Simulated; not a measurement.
**Run report: AlN, geometry relaxation**

AlN (F-43m, 12 atoms in the cell), computed with DFT PBE, scalar-relativistic, plane waves, PAW, no spin polarisation.

The structure derives from a Materials Project entry. It belongs to a series of runs on one base structure; here: 6 of 6 As sites taken by N, cell and atoms relaxed.

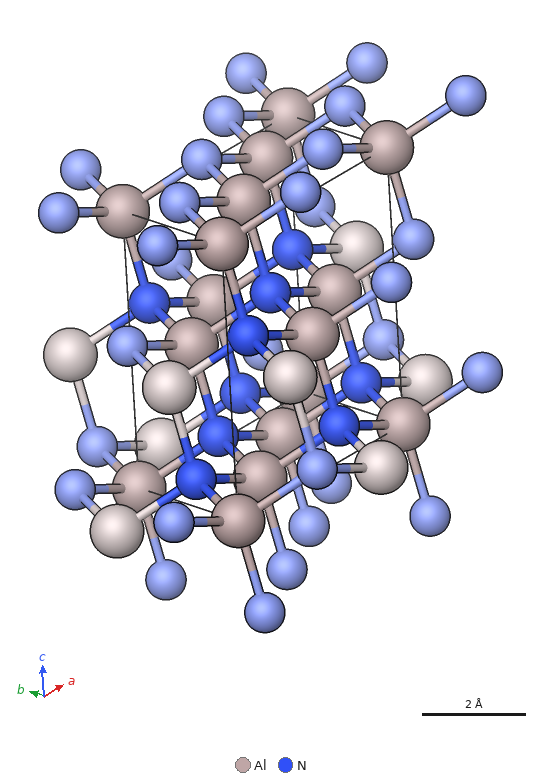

*The starting structure (ball-and-stick view of the cell of the calculation, seen slightly off an axis; neighbours outside the cell are drawn fainter).*

Near neighbours in the crystal (not all of them lie inside the picture): Al has 4 N at 1.91 Å; N has 4 Al at 1.91 Å.

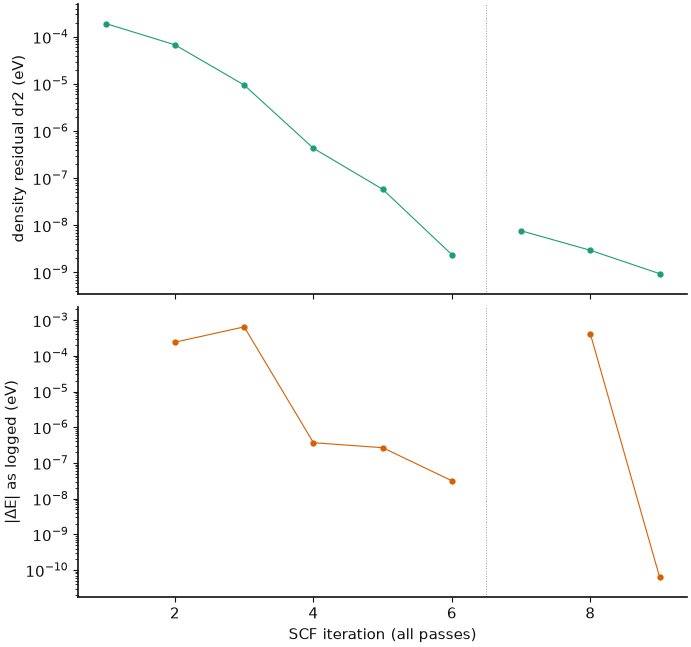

*Convergence of the self-consistent field: density residual dr2 and size of the energy change against the SCF iteration. The dotted lines part the SCF passes of the relaxation: geometry steps, rejected trials and re-solves on a re-selected basis.*

The passes take 6 and 3 iterations.

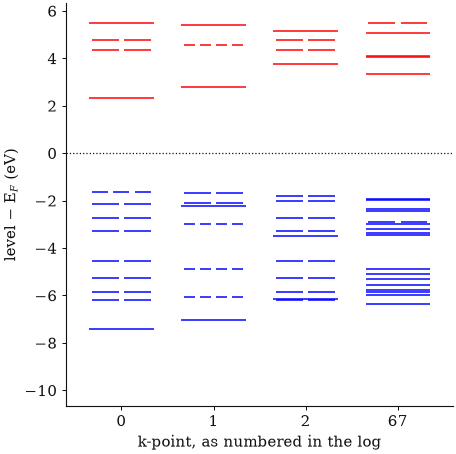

*Kohn–Sham levels near the Fermi level (dotted) at the few k-points that the log prints; levels within 0.02 eV of each other stand side by side.*

Among these points the highest filled and lowest empty levels are 3.98 eV apart; the gap on the full mesh, 3.31 eV, has an edge at a point that isn't printed.

These pictures come from the run below.

Input file:
```yaml
crystal:
  lattice:
    - [-2.201624186, -2.201624186, 4.4032483719]
    - [2.201624186, -4.4032483719, 2.201624186]
    - [2.201624186, 2.201624186, 4.4032483719]
  atoms:
    - { symbol: Al, position: [0.3333333333, 0.3333333333, 0.0] }
    - { symbol: Al, position: [0.6666666667, 0.6666666667, 0.0] }
    - { symbol: Al, position: [0.0, 1.0, 0.0] }
    - { symbol: Al, position: [0.5, 1.0, 0.5] }
    - { symbol: Al, position: [0.8333333333, 0.3333333333, 0.5] }
    - { symbol: Al, position: [0.1666666667, 0.6666666667, 0.5] }
    - { symbol: "N", position: [0.625, 0.0, 0.125] }
    - { symbol: "N", position: [0.9583333333, 0.3333333333, 0.125] }
    - { symbol: "N", position: [0.2916666667, 0.6666666667, 0.125] }
    - { symbol: "N", position: [0.7916666667, 0.6666666667, 0.625] }
    - { symbol: "N", position: [0.125, 0.0, 0.625] }
    - { symbol: "N", position: [0.4583333333, 0.3333333333, 0.625] }
basis:
  ecutwfc: 420
kpoints:
  mp_grid: { grid: [6, 6, 6] }
hamiltonian:
  xc: pbe
scf:
  occupations: { method: gaussian, width: 0.02 }
output:
  forces: true
  stress: true
  eigenvalues: true
relax:
  adjacent_minimum: "off"
  f_tol: 0.015
  max_steps: 60
  cell: { stress_tol: 0.15 }
```

Run as:
```bash
dft run input.yaml --threads 2 --pin off --max-ram 5120MiB --backend cpu --events-out ev --progress --plain --runs-dir out
```

Log:
```
Engine: dft, x86_64-unknown-linux-gnu
Pseudopotentials: kind: paw
Pseudopotential: Al, paw, valence charge 3, recommended cutoff 420 eV (normal), Al.paw
Pseudopotential: N, paw, valence charge 5, recommended cutoff 420 eV (normal), N.paw
Functional definition: PBE
  parameter kappa = 0.804
  parameter beta = 0.06672455060314922
  exchange = pbe_x(kappa = kappa, mu = beta*pi^2/3)
  correlation = pbe_c(beta = beta)
Crystal: 12 atoms, lattice volume = 128.059 Å³
Basis set: ecut = 420 eV, 2459 PW (Γ), exchange–correlation on 80×80×80 points (8 copies of the dense FFT grid, shifted against one another)
Bands: 36, of which v1, the nominal top of the filled ones, is band 24 counted from 1 (23 counted from 0)
Symmetry: 12 space group operations
Space group: F-43m (ITA 216), of the structure as read, at distance tolerance 5.0e-5 Å
k-points: 68 of 216 (time reversal used)
Non-local potential: Al, projectors of the file, l = 0: 2, l = 1: 2, l = 2: 1
Non-local potential: N, projectors of the file, l = 0: 2, l = 1: 2, l = 2: 1
PAW form: soft (Blöchl's): semilocal exchange-correlation on the pseudo side does not see the compensation charge
PAW one-centre angular grid: Al, 110 points (default); XC on 64 Gauss nodes
PAW one-centre angular grid: N, 110 points (default); XC on 64 Gauss nodes
Initial density: superposition of atomic densities (neutral atoms: chi_scale 0, normalization atom), corrected by the library's trained network
Initial wavefunctions: pseudopotential atomic-orbital guess
Functional: x = pbe(κ = 0.804, μ = 0.2195149727645171), c = pbe(β = 0.06672455060314922)
SCF iter   1: F=—  HF=-5545.265574 eV  |F-HF|=—  |Δ(HF+E_count)|=         —  Δρ=6.90e-4  dr2=1.92e-4  ethr=1.77e-3  ⟨swp⟩=7.6  Hψ=12731  notcnv=0  defer=48
preconditioner: auto → Resta (q_TF=auto, 2.317 Å⁻¹)  ε∞=4.1  [insulator: Δε(μ)=3.314 eV  Ē_g=13.010 eV  σ=0.020 eV  W_gap=1.00  n_scr=20 (ndim 8)  ℏωp=22.7 eV  f_vac=0.000  D(μ)=0.00/eV (n_scr^D=0)  ε∞_Penn≈4.1]
SCF iter   2: F=—  HF=-5545.265816 eV  |F-HF|=—  |Δ(HF+E_count)|=   2.41e-4  Δρ=3.64e-4  dr2=6.78e-5  ethr=4.01e-7  ⟨swp⟩=2.2  Hψ=4735  notcnv=0  defer=314
SCF iter   3: F=—  HF=-5545.266463 eV  |F-HF|=—  |Δ(HF+E_count)|=   6.47e-4  Δρ=1.08e-4  dr2=9.49e-6  ethr=1.41e-7  ⟨swp⟩=2.0  Hψ=3589  notcnv=0  defer=314
SCF iter   4: F=—  HF=-5545.266462 eV  |F-HF|=—  |Δ(HF+E_count)|=   3.68e-7  Δρ=2.18e-5  dr2=4.32e-7  ethr=1.98e-8  ⟨swp⟩=2.1  Hψ=3266  notcnv=0  defer=314
iter 5 did not close the SCF: its close was put off for the readings that it lacked (scf_convergence_deferred on its scf_iter line)
SCF iter   5: F=-5545.266463 eV  HF=-5545.266463 eV  |F-HF|=2.59e-8  |Δ(HF+E_count)|=   2.67e-7  Δρ=6.81e-6  dr2=5.82e-8  ethr=9.01e-10  ⟨swp⟩=2.7  Hψ=3980  notcnv=0  defer=314
SCF iter   6: F=-5545.266463 eV  HF=-5545.266463 eV  |F-HF|=2.58e-10  |Δ(HF+E_count)|=   3.16e-8  Δρ=2.19e-6  dr2=2.38e-9  ethr=1.21e-10  ⟨swp⟩=8.7  Hψ=10693  notcnv=0
SCF 1 converged in 6 iterations: F = -5545.266463 eV  dr2 = 2.38e-9
  greatest PAW one-centre occupation: 0.787 electrons in one spin orbital (limit 2), on the N atom at site 11 (counted from 0), in its partial waves of l = 0
relax step   1: F+E_penalty+E_count = -5545.26646267 eV  Δ(F+E_penalty+E_count) = +0.000e0 eV  max|allowed force component| = 2.586e-5 eV/Å  Δτ_max = 0.0000 Å  P = -0.008 GPa  Ω = 128.059 Å³  (6 SCF iters, dr2 threshold 1.00e-7 eV, accepted)
Initial density: handed on by an earlier stage of this run
Initial wavefunctions: pseudopotential atomic-orbital guess (no wavefunctions were taken with the density)
iter 1 solved again at ethr=1.43e-8 eV; its pass at ethr=3.10e-3 eV (dr2=6.88e-6 eV) is discarded
SCF iter   1: F=—  HF=-5545.266050 eV  |F-HF|=—  |Δ(HF+E_count)|=         —  Δρ=4.12e-6  dr2=7.66e-9  ethr=1.43e-8  ⟨swp⟩=3.9  Hψ=19989  notcnv=0
preconditioner: auto → Resta (q_TF=auto, 2.317 Å⁻¹)  ε∞=4.1  [insulator: Δε(μ)=3.312 eV  Ē_g=13.010 eV  σ=0.020 eV  W_gap=1.00  n_scr=20 (ndim 8)  ℏωp=22.7 eV  f_vac=0.000  D(μ)=0.00/eV (n_scr^D=0)  ε∞_Penn≈4.1]
SCF iter   2: F=—  HF=-5545.266463 eV  |F-HF|=—  |Δ(HF+E_count)|=   4.13e-4  Δρ=2.11e-6  dr2=2.95e-9  ethr=1.60e-11  ⟨swp⟩=3.0  Hψ=5109  notcnv=0
SCF iter   3: F=-5545.266463 eV  HF=-5545.266463 eV  |F-HF|=3.77e-10  |Δ(HF+E_count)|=  6.37e-11  Δρ=1.37e-6  dr2=9.41e-10  ethr=2.25e-12  ⟨swp⟩=4.8  Hψ=8949  notcnv=0
SCF 2 converged in 3 iterations: F = -5545.266463 eV  dr2 = 9.41e-10
relax step   2: F+E_penalty+E_count = -5545.26646267 eV  Δ(F+E_penalty+E_count) = -3.620e-10 eV  max|allowed force component| = 2.423e-5 eV/Å  Δτ_max = 0.0000 Å  P = -0.008 GPa  Ω = 128.059 Å³  stress off target by 8.82e-3 GPa  SCF on the basis re-selected at this cell (its energy is not comparable with the rows above)  (3 SCF iters)
basis re-selected at this cell: Δ(F+E_penalty+E_count) = -3.620e-10 eV, ΔP = -0.000 GPa vs the last step (what re-selecting the basis moved, of the pressure what is left beyond the Pulay correction that the steps carried, after the strain that the cell walked since its last selection, with what the two solves' SCF thresholds leave and, on support functions, any second-order correction that the steps lacked; it is no measure of the basis error at this ecutwfc). This SCF's stress stands 8.82e-3 GPa from its target on what of the cell is left free (relax.cell.stress_tol is 1.50e-1 GPa) and its largest allowed force component is 2.42e-5 eV/Å (relax.f_tol is 1.50e-2 eV/Å): within both
SCF converged after 3 iterations
Free energy (F): -5545.266463 eV
Harris-Foulkes:  -5545.266463 eV  (|F-HF|=3.77e-10)
Internal energy: -5545.266463 eV  (E = F + TS)
E sigma→0 (E₀):  -5545.266463 eV
Fermi energy:    8.377216 eV
--- Per-component energies (eV) ---
  E_band       = 82.411747
  E_kinetic    = 950.677505
  E_local      = -1350.018370  (includes V_loc(G=0)·N_el)
  E_nonlocal   = 331.812928
  E_hartree    = 467.089972
  E_xc         = -609.257675
  E_vxc        = -645.472754  (∫ρ·V_xc dr)
  E_paw        = -3570.201296  (= ΣΔE_a)
  E_vpaw       = -138.767677  (= ΣTr[D̂ρ^β])
  E_aug_tail   = 0.000581  (compensation charges beyond the density's cutoff)
  E_ewald      = -1765.370107
  E_smearing   = -0.000000  (= −TS)
  E_closure    = -0.000000  (closes the sum)
  Σ components = -5545.266463   (vs F -5545.266463, Δ=0.00e0)
--- Forces (eV/Å), atoms counted from 1 ---
  atom   1  Al    -0.00000157    -0.00000157     0.00002696
  atom   2  Al    -0.00000157    -0.00000157     0.00002696
  atom   3  Al    -0.00000157    -0.00000157     0.00002696
  atom   4  Al    -0.00000157    -0.00000157     0.00002696
  atom   5  Al    -0.00000157    -0.00000157     0.00002696
  atom   6  Al    -0.00000157    -0.00000157     0.00002696
  atom   7  N      0.00000739     0.00000739    -0.00002149
  atom   8  N      0.00000739     0.00000739    -0.00002149
  atom   9  N      0.00000739     0.00000739    -0.00002149
  atom  10  N      0.00000739     0.00000739    -0.00002149
  atom  11  N      0.00000739     0.00000739    -0.00002149
  atom  12  N      0.00000739     0.00000739    -0.00002149
  max |Σ_I F_I| component: 3.49e-5 eV/Å
--- Stress (GPa, compression-positive) ---
       -0.008608      -0.000151       0.000143
       -0.000151      -0.008608       0.000143
        0.000143       0.000143      -0.008187
  P = ⅓ Tr σ = -0.0085 GPa (-0.085 kbar)
--- Band table (eV; the first three rows and the last of 68) ---
  k-point 0: bands = ["-8.1092", "-6.1360", "-5.6576", "-5.6576", "-5.6570", "-5.6570", "0.9778", "2.1795", "2.1795", "2.5057", "2.5057", "3.1086", "3.1086", "3.8388", "3.8388", "5.1071", "5.1071", "5.6407", "5.6407", "6.2462", "6.2462", "6.7211", "6.7211", "6.7211", "10.6964", "12.7194", "12.7194", "13.1470", "13.1470", "13.8860", "16.4179", "16.5918", "16.5918", "16.6640", "16.6640", "17.7182"]
  k-point 1: bands = ["-8.0102", "-6.3229", "-5.6573", "-5.6573", "-5.6573", "-5.6573", "1.3246", "2.3035", "2.3035", "2.3035", "2.3035", "3.4784", "3.4784", "3.4784", "3.4784", "5.4064", "5.4064", "5.4064", "5.4064", "6.1306", "6.2744", "6.2744", "6.6852", "6.6852", "11.1886", "12.9266", "12.9266", "12.9266", "12.9266", "13.8025", "16.5539", "16.6341", "16.6341", "16.6341", "16.6341", "17.8664"]
  k-point 2: bands = ["-7.7237", "-6.7720", "-5.6576", "-5.6576", "-5.6570", "-5.6570", "2.1795", "2.1795", "2.2436", "2.5057", "2.5057", "3.1086", "3.1086", "3.8388", "3.8388", "4.8818", "5.1071", "5.1071", "5.6407", "5.6407", "6.3538", "6.3538", "6.5903", "6.5903", "12.1288", "12.7194", "12.7194", "13.1470", "13.1470", "13.5219", "16.5918", "16.5918", "16.6640", "16.6640", "16.9298", "18.1552"]
  k-point 67: bands = ["-7.0196", "-6.7873", "-6.3639", "-6.2051", "-5.5535", "-5.5388", "1.9996", "2.3996", "2.5177", "2.5890", "2.8383", "3.0797", "3.2666", "3.5001", "4.9184", "5.0085", "5.1695", "5.4039", "5.4811", "5.4876", "5.9539", "6.0163", "6.3841", "6.4274", "11.7196", "12.4148", "12.4972", "13.4482", "13.8673", "13.8681", "15.9457", "16.5313", "16.5838", "16.6130", "16.9578", "16.9874"]
--- Relaxed structure (1 steps of the walk, 1 accepted, 1 SCFs on fresh bases) ---
  F+E_penalty+E_count = -5545.26646267 eV   max|allowed force component| = 2.423e-5 eV/Å   (the final SCF, on the basis selected at the relaxed cell)
  cell:  # Å, volume = 128.0592 Å³
    - [-2.201624186, -2.201624186, 4.4032483719]
    - [2.201624185975, -4.403248371925, 2.201624185975]
    - [2.2016241859666668, 2.2016241860333334, 4.4032483719]
  atoms:
    - { symbol: Al, position: [0.3333333333333334, 0.33333333333333326, 0.0] }
    - { symbol: Al, position: [0.6666666666666666, 0.6666666666666664, 0.0] }
    - { symbol: Al, position: [5.551115123125783e-17, 0.9999999999999999, -5.551115123125783e-17] }
    - { symbol: Al, position: [0.5000000000000001, 1.0, 0.5] }
    - { symbol: Al, position: [0.8333333333333333, 0.3333333333333332, 0.4999999999999999] }
    - { symbol: Al, position: [0.16666666666666669, 0.6666666666666665, 0.49999999999999983] }
    - { symbol: N, position: [0.625, -5.213905080189473e-17, 0.12499999999999989] }
    - { symbol: N, position: [0.9583333333333334, 0.3333333333333332, 0.125] }
    - { symbol: N, position: [0.29166666666666663, 0.6666666666666666, 0.12499999999999994] }
    - { symbol: N, position: [0.7916666666666666, 0.6666666666666665, 0.6249999999999999] }
    - { symbol: N, position: [0.125, 5.888325166062092e-17, 0.6249999999999999] }
    - { symbol: N, position: [0.4583333333333334, 0.3333333333333333, 0.625] }
```

Trajectory as extended XYZ (Å, eV, eV/Å), 2 frames, from step=1 to step=2:
```
12
Lattice="-2.2016 -2.2016 4.4032 2.2016 -4.4032 2.2016 2.2016 2.2016 4.4032" Properties=species:S:1:pos:R:3:forces:R:3 step=1 energy=-5545.26646 pressure_GPa=-0.01
Al    0.0000   -2.2016    2.2016    0.0000   0.0000   0.0000
Al    0.0000   -4.4032    4.4032    0.0000   0.0000   0.0000
Al    2.2016   -4.4032    2.2016    0.0000   0.0000   0.0000
Al    2.2016   -4.4032    6.6049    0.0000   0.0000   0.0000
Al    0.0000   -2.2016    6.6049    0.0000   0.0000   0.0000
Al    2.2016   -2.2016    4.4032    0.0000   0.0000   0.0000
N    -1.1008   -1.1008    3.3024    0.0000   0.0000   0.0000
N    -1.1008   -3.3024    5.5041    0.0000   0.0000   0.0000
N     1.1008   -3.3024    3.3024    0.0000   0.0000   0.0000
N     1.1008   -3.3024    7.7057    0.0000   0.0000   0.0000
N     1.1008    1.1008    3.3024    0.0000   0.0000   0.0000
N     1.1008   -1.1008    5.5041    0.0000   0.0000   0.0000
12
Lattice="-2.2016 -2.2016 4.4032 2.2016 -4.4032 2.2016 2.2016 2.2016 4.4032" Properties=species:S:1:pos:R:3:forces:R:3 step=2 energy=-5545.26646 pressure_GPa=-0.01
Al    0.0000   -2.2016    2.2016    0.0000   0.0000   0.0000
Al    0.0000   -4.4032    4.4032    0.0000   0.0000   0.0000
Al    2.2016   -4.4032    2.2016    0.0000   0.0000   0.0000
Al    2.2016   -4.4032    6.6049    0.0000   0.0000   0.0000
Al    0.0000   -2.2016    6.6049    0.0000   0.0000   0.0000
Al    2.2016   -2.2016    4.4032    0.0000   0.0000   0.0000
N    -1.1008   -1.1008    3.3024    0.0000   0.0000   0.0000
N    -1.1008   -3.3024    5.5041    0.0000   0.0000   0.0000
N     1.1008   -3.3024    3.3024    0.0000   0.0000   0.0000
N     1.1008   -3.3024    7.7057    0.0000   0.0000   0.0000
N     1.1008    1.1008    3.3024    0.0000   0.0000   0.0000
N     1.1008   -1.1008    5.5041    0.0000   0.0000   0.0000
```

Results in brief:

| quantity | value |
| --- | --- |
| outcome | converged |
| space group (tolerance 0.01 Å) | F-43m (216) |
| electrons treated | 48 |
| free energy | −5545.2665 eV |
| Fermi energy | 8.377 eV |
| gap on the k-point mesh | 3.31 eV |
| pressure | −0.01 GPa |
| final volume | 128.06 Å³ |
| largest force (length of the vector) at the end | under 0.001 eV/Å |
| final cell | a = 5.393 Å, b = 5.393 Å, c = 5.393 Å, α = 80.41°, β = 70.53°, γ = 60.00° |
| hardware | 2 threads of Intel Xeon (Granite Rapids), 32 GiB of memory available, shared host |
| wall time | 14 s (CPU time 27 s) |
| peak memory | 0.6 GiB |
